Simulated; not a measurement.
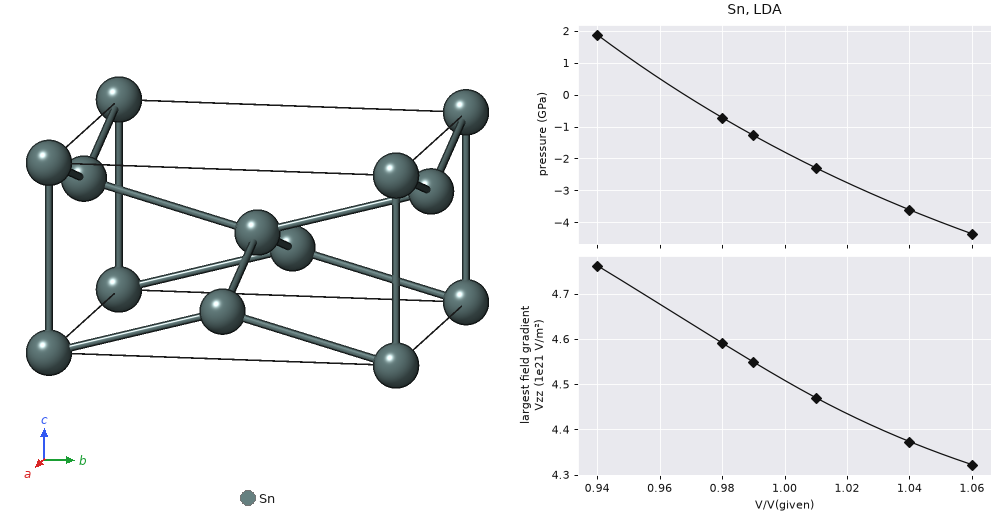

The plot gives the computed pressure and largest field gradient Vzz against V/V(given) for Sn, space group I4_1/amd (No. 141). The conventional cell is drawn beside the plot.

The given structure:
```
Sn
1.0
    -2.91590    2.91590    1.59070
     2.91590   -2.91590    1.59070
     2.91590    2.91590   -1.59070
Sn
2
Cartesian
  0.0000 0.0000 0.0000
  0.0000 2.9159 0.7954
```

Calculation: periodic Kohn-Sham DFT of a crystal at fixed atoms, scaled to the stated factor times the given cell; pressure positive in compression. Level: LDA.

method frozen-core PAW; relativity scalar; k mesh 15×15×15; occupations Fermi–Dirac; smearing width 0.05 eV; wave cutoff 420 eV; PAW set soft_2.

V(given) is 27.05 Å³/atom.

> How does the pressure vary with V/V(given)?

It falls from 1.878 GPa at V/V(given) 0.94 to −4.358 GPa at 1.06, and changes sign near 0.97.

> How does the largest field gradient Vzz vary with V/V(given)?

It falls from 4.762 1e21 V/m² at V/V(given) 0.94 to 4.322 1e21 V/m² at 1.06.

Note: PAW files made with PBE; field gradient without spin-orbit coupling on heavy atoms; no gap: field gradients move with the k mesh; the atomic fractions, and in a volume scan the shape, are frozen while scaling, which makes layered, chain and framework solids too stiff.

Time and hardware: 6 timed runs behind this (inputs of 2 atoms) needed 14 to 20 s of wall time each (median 15 s), on one thread of Arm Neoverse V2. Launch command: `dft run input.yaml --threads 1 --pin off --max-ram 3072MiB --backend cpu --events-out ev --progress --plain --runs-dir out`. The hosts were shared with other jobs. The program was a development build.
